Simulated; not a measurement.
# MnSb (P6_3/mmc): relaxation of cell and atoms with LDA

Aim: the relaxation of cell and atoms of MnSb with LDA.

All numbers are computed with an electronic-structure code; they aren't measurements. Logs are shortened: lines on timing, memory, paths and dates and some standing lists are left out, and cuts for length are marked.

### 1 The structure

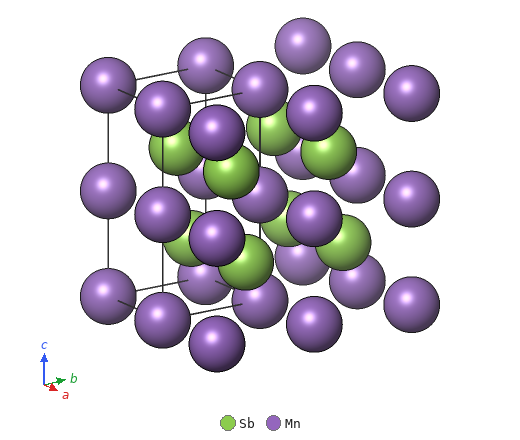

The structure, seen slightly off an axis (antimony green, manganese purple).

### 2 Relaxation of cell and atoms, LDA, collinear spin, ferromagnetic start

input.yaml

```yaml
crystal:
  lattice:
    - [4.15, 0.0, 0.0]
    - [-2.075, 3.5940054257, 0.0]
    - [0.0, 0.0, 5.78]
  atoms:
    - { symbol: Sb, position: [0.6666666667, 0.3333333333, 0.75] }
    - { symbol: Sb, position: [0.3333333333, 0.6666666667, 0.25] }
    - { symbol: Mn, position: [0.0, 0.0, 0.5], spin: 4.0 }
    - { symbol: Mn, position: [0.0, 0.0, 0.0], spin: 4.0 }
hamiltonian:
  xc: lda
  pseudopotentials: { kind: paw }
magnetization:
  spin_polarized: true
kpoints:
  mp_grid: { grid: [7, 7, 5] }
scf:
  occupations: { method: fermi_dirac, width: 0.05 }
output:
  forces: true
  stress: true
relax:
  f_tol: 0.01
  max_steps: 40
  cell: { stress_tol: 0.05 }
```

Potentials or basis: built-in PAW.

Started as:

```
$ dft run input.yaml --threads 2 --pin off --max-ram 5632MiB --backend cpu --events-out ev --progress --plain --runs-dir out
```

The program printed:

```text
Warning: RAYON_NUM_THREADS=2 ignored (pool sized by the plan → 2); use --threads N
Engine: dft, x86_64-unknown-linux-gnu
Pseudopotentials: kind: paw
Pseudopotential: Sb, paw, valence charge 15, recommended cutoff 420 eV (normal), Sb.paw
Pseudopotential: Mn, paw, valence charge 15, recommended cutoff 420 eV (normal), Mn.paw
Functional definition: SPW92
  exchange = slater_x
  correlation = pw_c
Crystal: 4 atoms, lattice volume = 86.209 Å³
Basis set: ecut = 420 eV, 1657 PW (Γ)
Bands: 41, of which v1, the nominal top of the filled ones, is band 30 counted from 1 (29 counted from 0)
Symmetry: 24 space group operations
Space group: P63/mmc (ITA 194), of the structure as read, at distance tolerance 4.4e-5 Å
Magnetic group: BNS 194.263 (UNI 1493), of the structure as read, at distance tolerance 4.4e-5 Å
k-points: 24 of 245
Non-local potential: Sb, projectors of the file, l = 0: 2, l = 1: 2, l = 2: 2, l = 3: 2
Non-local potential: Mn, projectors of the file, l = 0: 3, l = 1: 2, l = 2: 3, l = 3: 1
PAW form: soft (Blöchl's): semilocal exchange-correlation on the pseudo side does not see the compensation charge
PAW frozen core: Sb, regenerated for the run's functional, and the local potential with it (the file was generated under x = pbe(κ = 0.804, μ = 0.2195149727645171), c = pbe(β = 0.06672455060314922))
PAW frozen core: Mn, regenerated for the run's functional, and the local potential with it (the file was generated under x = pbe(κ = 0.804, μ = 0.2195149727645171), c = pbe(β = 0.06672455060314922))
PAW one-centre angular grid: Sb, 590 points (default); XC on 64 Gauss nodes
PAW one-centre angular grid: Mn, 590 points (default); XC on 64 Gauss nodes
Initial density: superposition of atomic densities (chi_scale 0.1, normalization cell)
Starting moments: Σ|m| = 8 μB on 2 of 4 sites
Initial wavefunctions: pseudopotential atomic-orbital guess
Functional: x = slater, c = lda
iter 1 solved again at ethr=7.23e-4 eV; its pass at ethr=3.10e-3 eV (dr2=4.34e-1 eV) is discarded
SCF iter   1: F=—  HF=-20352.035368 eV  |F-HF|=—  |Δ(HF+E_count)|=         —  Δρ=1.56e-2 (↑1.18e-2 ↓1.56e-2)  dr2=4.41e-1  dr2_m=7.53e-2  M=7.189 μB ∫|m|=7.812 μB  β_m=0.30  ethr=7.23e-4  ⟨swp⟩=1.5  Hψ=10327  notcnv=0
Mixer restart at iter 1: flushing history
preconditioner: auto → Kerker (q_TF=auto, 2.568 Å⁻¹)  [metal: Δε(μ)=0.047 eV  Ē_g=7.402 eV  σ=0.050 eV  W_gap=0.22  n_scr=22 (ndim 8)  ℏωp=19.6 eV  f_vac=0.000  D(μ)=1.99/eV (n_scr^D=8)]
spin=Collinear: Kerker preconditioning applied to the charge; magnetization (m = ρ↑ − ρ↓) channel mixes plain (no charge-response kernel on spin).
SCF iter   2: F=—  HF=-20352.396420 eV  |F-HF|=—  |Δ(HF+E_count)|=   3.61e-1  Δρ=1.43e-2 (↑8.56e-3 ↓1.43e-2)  dr2=4.41e-1  dr2_m=4.88e-2  M=7.089 μB ∫|m|=7.747 μB  β_m=0.65  ethr=7.23e-4  ⟨swp⟩=2.0  Hψ=2468  notcnv=0  defer=1
SCF iter   3: F=—  HF=-20353.028650 eV  |F-HF|=—  |Δ(HF+E_count)|=   6.32e-1  Δρ=1.34e-2 (↑5.43e-3 ↓1.34e-2)  dr2=3.82e-1  dr2_m=4.14e-2  M=6.861 μB ∫|m|=7.586 μB  β_m=0.39  ethr=7.23e-4  ⟨swp⟩=2.7  Hψ=2782  notcnv=0
SCF iter   4: F=—  HF=-20353.193518 eV  |F-HF|=—  |Δ(HF+E_count)|=   1.65e-1  Δρ=7.14e-3 (↑5.59e-3 ↓7.14e-3)  dr2=1.12e-1  dr2_m=2.17e-2  M=6.712 μB ∫|m|=7.434 μB  β_m=0.74  ethr=6.36e-4  ⟨swp⟩=2.0  Hψ=2795  notcnv=0  defer=115
SCF iter   5: F=—  HF=-20353.204349 eV  |F-HF|=—  |Δ(HF+E_count)|=         —  Δρ=5.44e-3 (↑5.44e-3 ↓2.65e-3)  dr2=4.36e-2  dr2_m=1.86e-3  M=6.469 μB ∫|m|=7.161 μB  β_m=0.74  ethr=1.87e-4  ⟨swp⟩=3.0  Hψ=3269  notcnv=0  defer=135
Mixer restart at iter 5: flushing history
SCF iter   6: F=—  HF=-20353.230899 eV  |F-HF|=—  |Δ(HF+E_count)|=   2.65e-2  Δρ=3.38e-3 (↑3.38e-3 ↓1.51e-3)  dr2=2.93e-3  dr2_m=3.83e-3  M=6.524 μB ∫|m|=7.221 μB  β_m=0.65  ethr=7.27e-5  ⟨swp⟩=2.2  Hψ=4100  notcnv=0  defer=124
SCF iter   7: F=—  HF=-20353.226250 eV  |F-HF|=—  |Δ(HF+E_count)|=   4.65e-3  Δρ=1.49e-3 (↑6.75e-4 ↓1.49e-3)  dr2=5.18e-3  dr2_m=2.06e-4  M=6.518 μB ∫|m|=7.211 μB  β_m=0.83  ethr=4.88e-6  ⟨swp⟩=2.0  Hψ=3790  notcnv=0  defer=124
[... 100 lines left out ...]
SCF iter   3: F=—  HF=-20353.874559 eV  |F-HF|=—  |Δ(HF+E_count)|=   1.17e-6  Δρ=2.23e-5 (↑1.71e-5 ↓2.23e-5)  dr2=1.66e-7  dr2_m=6.88e-8  M=4.667 μB ∫|m|=5.150 μB  β_m=0.63  ethr=1.26e-9  ⟨swp⟩=2.0  Hψ=3445  notcnv=0
SCF iter   4: F=—  HF=-20353.874560 eV  |F-HF|=—  |Δ(HF+E_count)|=   1.25e-6  Δρ=1.15e-5 (↑9.27e-6 ↓1.15e-5)  dr2=3.48e-7  dr2_m=2.73e-9  M=4.667 μB ∫|m|=5.150 μB  β_m=0.81  ethr=2.77e-10  ⟨swp⟩=2.5  Hψ=3204  notcnv=0
SCF iter   5: F=—  HF=-20353.874561 eV  |F-HF|=—  |Δ(HF+E_count)|=   6.83e-7  Δρ=1.61e-5 (↑8.77e-6 ↓1.61e-5)  dr2=5.26e-7  dr2_m=1.06e-8  M=4.667 μB ∫|m|=5.150 μB  β_m=0.91  ethr=2.77e-10  ⟨swp⟩=1.9  Hψ=2145  notcnv=0
SCF iter   6: F=—  HF=-20353.874562 eV  |F-HF|=—  |Δ(HF+E_count)|=   6.02e-7  Δρ=6.90e-6 (↑3.03e-6 ↓6.90e-6)  dr2=8.17e-8  dr2_m=3.15e-9  M=4.668 μB ∫|m|=5.151 μB  β_m=0.84  ethr=2.77e-10  ⟨swp⟩=2.1  Hψ=3362  notcnv=0
SCF iter   7: F=—  HF=-20353.874562 eV  |F-HF|=—  |Δ(HF+E_count)|=   7.21e-8  Δρ=1.68e-6 (↑1.68e-6 ↓1.50e-6)  dr2=8.16e-9  dr2_m=2.31e-11  M=4.668 μB ∫|m|=5.151 μB  β_m=0.91  ethr=1.36e-10  ⟨swp⟩=2.0  Hψ=2535  notcnv=0
SCF iter   8: F=—  HF=-20353.874562 eV  |F-HF|=—  |Δ(HF+E_count)|=   4.01e-9  Δρ=3.94e-7 (↑3.94e-7 ↓1.36e-7)  dr2=1.12e-10  dr2_m=3.18e-11  M=4.668 μB ∫|m|=5.151 μB  β_m=0.96  ethr=1.36e-11  ⟨swp⟩=2.0  Hψ=2994  notcnv=0
SCF iter   9: F=—  HF=-20353.874562 eV  |F-HF|=—  |Δ(HF+E_count)|=  3.64e-11  Δρ=1.24e-7 (↑1.24e-7 ↓8.89e-8)  dr2=3.88e-11  dr2_m=3.30e-13  M=4.668 μB ∫|m|=5.151 μB  β_m=0.98  ethr=1.00e-12  ⟨swp⟩=1.9  Hψ=2328  notcnv=0
SCF iter  10: F=—  HF=-20353.874562 eV  |F-HF|=—  |Δ(HF+E_count)|=  5.09e-11  Δρ=4.98e-8 (↑1.91e-8 ↓4.98e-8)  dr2=4.23e-12  dr2_m=1.90e-13  M=4.668 μB ∫|m|=5.151 μB  β_m=0.95  ethr=1.00e-12  ⟨swp⟩=1.4  Hψ=1995  notcnv=0
SCF iter  11: F=-20353.874562 eV  HF=-20353.874562 eV  |F-HF|=0.00e0  |Δ(HF+E_count)|=  7.28e-12  Δρ=3.58e-9 (↑3.58e-9 ↓1.65e-9)  dr2=1.22e-14  dr2_m=2.19e-15  M=4.668 μB ∫|m|=5.151 μB  ethr=1.00e-12  ⟨swp⟩=2.9  Hψ=5764  notcnv=0
SCF 7 converged in 11 iterations: F = -20353.874562 eV  dr2 = 1.22e-14
relax step   7: F+E_penalty+E_count = -20353.87456185 eV  Δ(F+E_penalty+E_count) = +3.906e-3 eV  max|allowed force component| = 7.286e-17 eV/Å  Δτ_max = 0.0000 Å  P = -0.022 GPa  Ω = 70.441 Å³  stress off target by 2.78e-2 GPa  SCF on the basis re-selected at this cell (its energy is not comparable with the rows above)  (11 SCF iters)
basis re-selected at this cell: Δ(F+E_penalty+E_count) = +3.906e-3 eV, ΔP = -0.018 GPa vs the last step (what re-selecting the basis moved, of the pressure what is left beyond the Pulay correction that the steps carried, after the strain that the cell walked since its last selection, with what the two solves' SCF thresholds leave and, on support functions, any second-order correction that the steps lacked; it is no measure of the basis error at this ecutwfc). The dense FFT grid was sized anew with the basis: this SCF ran on 27×27×36 points, the steps before it on 30×30×40, so part of this shift can come from that change (see relax.cell in the input reference). This SCF's stress stands 2.78e-2 GPa from its target on what of the cell is left free (relax.cell.stress_tol is 5.00e-2 GPa) and its largest allowed force component is 7.29e-17 eV/Å (relax.f_tol is 1.00e-2 eV/Å): within both
WARN: an SCF from antiferromagnetic starting moments (0.00, 0.00, -4.00, 4.00 Bohr magnetons, atom by atom) was not made, by what the run has read of turns of its moments that order reads lower: the deck asks for what bars it, or types moments that do (magnetization.spin_polarized, in the input reference, names some of the keys), or the run goes by scf.lower_state_search: light, the default, which as a rule tries one only behind a close that has lost an order of both signs, or on which an open d or half-filled 4f shell of a PAW file has lost a moment that was set nearer to Hund's than to what is left; or, under a Hubbard U, one that names an f shell that the input leaves bare beside given moments, or a larger moment for a shell of low spin that is given one. standard, with a start from the atoms, tries one behind each close (in a relaxation, ahead of its steps or at their end). To set out from that order, type those moments (crystal.atoms[].spin; where shells were raised to Hund's moment, beside crystal.symmetry.detect: false) under scf.lower_state_search: light. The bands of the close that named these starting moments, or of the one ahead of a search that led to it (under cold or Methfessel-Paxton smearing those of the Gaussian ahead of it) read a cost of -12.18 meV for the turn to them, carried on from a small turn (-12.18 by the pairs of d shells alone)
SCF converged after 11 iterations
Magnetization: 4.6683 μB (32.3341 up, 27.6659 down)
Absolute magnetization: 5.1564 μB (∫|ρ↑−ρ↓|, with the PAW one-centre terms)
Spin contamination: 0.1211 ħ² per cell (⟨S²⟩ above its minimum at these occupations)
Per-site moments (μB) at R_I (Å): [(-0.0676008110580917, 1.0812003194036512), (-0.06760081105809203, 1.0812003194036512), (2.328040961165716, 1.0812003194036512), (2.3280409611657134, 1.0812003194036512)]
Free energy (F): -20353.874562 eV
Harris-Foulkes:  -20353.874562 eV  (|F-HF|=0.00e0)
Internal energy: -20353.833461 eV  (E = F + TS)
E sigma→0 (E₀):  -20353.854012 eV
Entropy (-TS):   -0.041101 eV (-10.275 meV/atom)
Fermi energy:    15.059621 eV
--- Per-component energies (eV) ---
  E_band       = -651.406983
  E_kinetic    = 1040.643923
  E_local      = -6738.677833  (includes V_loc(G=0)·N_el)
  E_nonlocal   = 1234.060489
  E_hartree    = 2953.986976
  E_xc         = -505.771818
  E_vxc        = -490.967213  (∫ρ·V_xc dr)
  E_paw        = -11347.572515  (= ΣΔE_a)
  E_vpaw       = -1604.440283  (= ΣTr[D̂ρ^β])
  E_aug_tail   = -0.000025  (compensation charges beyond the density's cutoff)
  E_ewald      = -6992.388212
  E_core_change = 1.885553  (= ΣΔE_core)
  E_smearing   = -0.041101  (= −TS)
  E_closure    = -0.000000  (closes the sum)
  Σ components = -20353.874562   (vs F -20353.874562, Δ=0.00e0)
--- Forces (eV/Å), atoms counted from 1 ---
  atom   1  Sb     0.00000000    -0.00000000    -0.00000000
  atom   2  Sb     0.00000000     0.00000000     0.00000000
  atom   3  Mn     0.00000000    -0.00000000     0.00000000
  atom   4  Mn    -0.00000000     0.00000000     0.00000000
  max |Σ_I F_I| component: 9.25e-18 eV/Å
--- Stress (GPa, compression-positive) ---
       -0.018519       0.000000       0.000000
        0.000000      -0.018519      -0.000000
        0.000000      -0.000000      -0.027786
  P = ⅓ Tr σ = -0.0216 GPa (-0.216 kbar)
--- Relaxed structure (6 steps of the walk, 6 accepted, 1 SCFs on fresh bases) ---
  F+E_penalty+E_count = -20353.87456185 eV   max|allowed force component| = 7.286e-17 eV/Å   (the final SCF, on the basis selected at the relaxed cell)
  cell:  # Å, volume = 70.4406 Å³
    - [3.916162497219361, 1.2061808676508897e-34, 0.0]
    - [-1.9580812486096806, 3.391496207939873, 0.0]
    - [0.0, 0.0, 5.303601862273075]
  atoms:
    - { symbol: Sb, position: [0.6666666666666666, 0.3333333333333333, 0.75] }
    - { symbol: Sb, position: [0.3333333333333333, 0.6666666666666667, 0.25] }
    - { symbol: Mn, position: [6.964264792002636e-34, 5.6657390281660024e-34, 0.5] }
    - { symbol: Mn, position: [7.428174613070217e-34, 7.719918301432099e-34, 6.660863491026221e-35] }
```

It took 42 s on 2 threads of Intel Xeon Platinum 8259CL at 2.50GHz (Skylake/Cascade Lake), shared host; peak memory 0.53 GiB.

Results:

* Free energy: -20353.8746 eV
* Relaxed volume: 17.61 Å³/atom
* Relaxed cell: a = 3.916 Å, b = 3.916 Å, c = 5.304 Å, α = 90.00°, β = 90.00°, γ = 120.00°
* Space group after relaxing (to 0.05 Å): P6_3/mmc (No. 194)
* Energy gained by relaxing: 162.0 meV/atom
* Ionic steps: 7
* Pressure after relaxing: 0.0 GPa
* Net moment: 4.67 μB per cell
* Absolute moment: 5.16 μB per cell
* Site moments: Sb -0.07; Mn +2.33 μB

Step by step:
| step | energy change (eV) | largest force (eV/Å) | volume (Å³) |
| --- | --- | --- | --- |
| 1 | 0.0000 | 0.0000 | 86.21 |
| 2 | -0.5681 | 0.0000 | 75.10 |
| 3 | -0.6071 | 0.0000 | 67.35 |
| 4 | -0.6510 | 0.0000 | 70.78 |
| 5 | -0.6518 | 0.0000 | 70.40 |
| 6 | -0.6518 | 0.0000 | 70.44 |
| 7 | -0.6479 | 0.0000 | 70.44 |

Final structure:
```xyz
4
Lattice="3.9162 0.0000 0.0000 -1.9581 3.3915 0.0000 0.0000 0.0000 5.3036" Properties=species:S:1:pos:R:3 pbc="T T T"
Sb    1.9581    1.1305    3.9777
Sb    0.0000    2.2610    1.3259
Mn    0.0000    0.0000    2.6518
Mn    0.0000    0.0000    0.0000
```

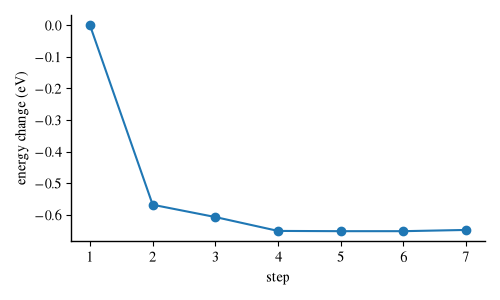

Energy along the run.

Caveat: the volume moved by over 15 % within the run, which can make the end points rough; the magnetic or orbital state may not be the lowest; the plane-wave basis is chosen anew once the cell has moved, so the energies of steps on either side of that aren't comparable; the volume moved by -18 % from the deposited cell, more than functionals usually miss; only a ferromagnetic start was run, and an antiferromagnetic order may lie lower in energy; the PAW data sets come from PBE, with cores solved anew for the run's functional, which leaves a small shift of forces and pressure.
